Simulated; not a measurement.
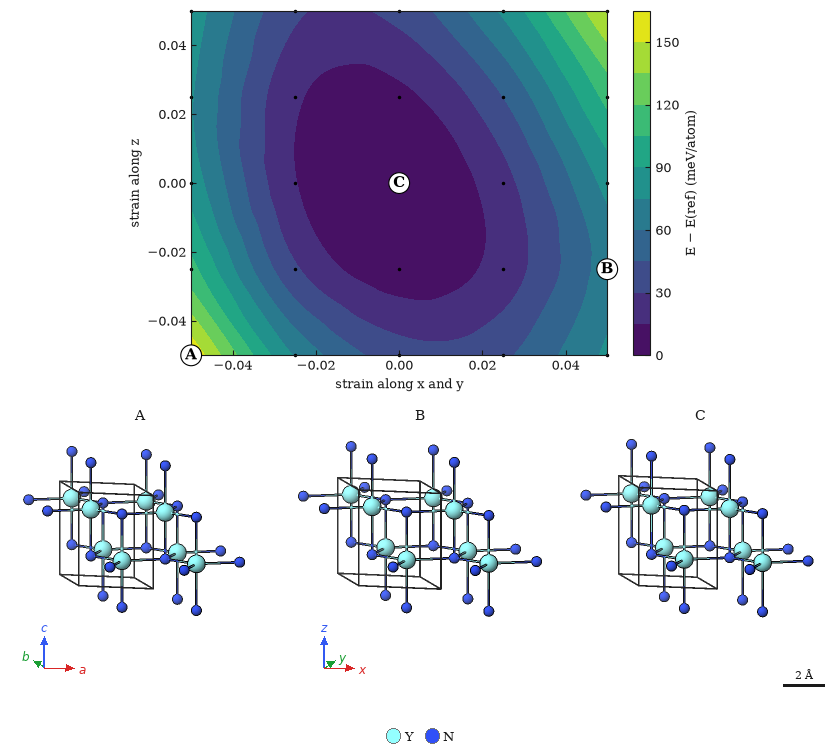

Energy scan for solid YN (P6_3/mmc), in which the cell is strained equally along x and y and separately along z, with the atoms kept at their fractional coordinates. x, y and z are the Cartesian axes of the input. The map is interpolated between the computed points (dots). The lettered frames are marked on it. A ball-and-stick model of the cell of the calculation, repeated 2 × 2 × 1 with one cell outlined, seen slightly off an axis.

All numbers below come from an electronic-structure code, DFT PBE, scalar-relativistic, plane waves, PAW. Settings: plane-wave cutoff 420 eV; k-point mesh 9 × 9 × 6; occupations gaussian; smearing width 0.05 eV; no spin polarisation. Energies (free energies at the smearing named) are counted from the cell as listed in its source, which wasn't relaxed.

Question: What does the map show?

Answer: In pairs of (strain along x and y; strain along z): the lowest computed point lies at (0.000, 0.000) (0.0 meV/atom), the highest at (−0.050, −0.050) (161.9 meV/atom). The valley is tilted: raising the in-plane strain is made harder by raising the strain along z. Over the ranges scanned the energy rises more along the first axis, the in-plane strain. The pressure runs from −14.6 GPa at (0.050, 0.050) to 25.3 GPa at (−0.050, −0.050). The frames lie at A (−0.050, −0.050): 161.9 meV/atom, B (0.050, −0.025): 67.2 meV/atom, C (0.000, 0.000): 0.0 meV/atom.

Cost: 25 of the runs behind this (PBE single point; inputs of 4 atoms) took 2.4 to 3.3 s of wall time each (median 2.8 s), on one thread (processor not recorded). The program was a development build.
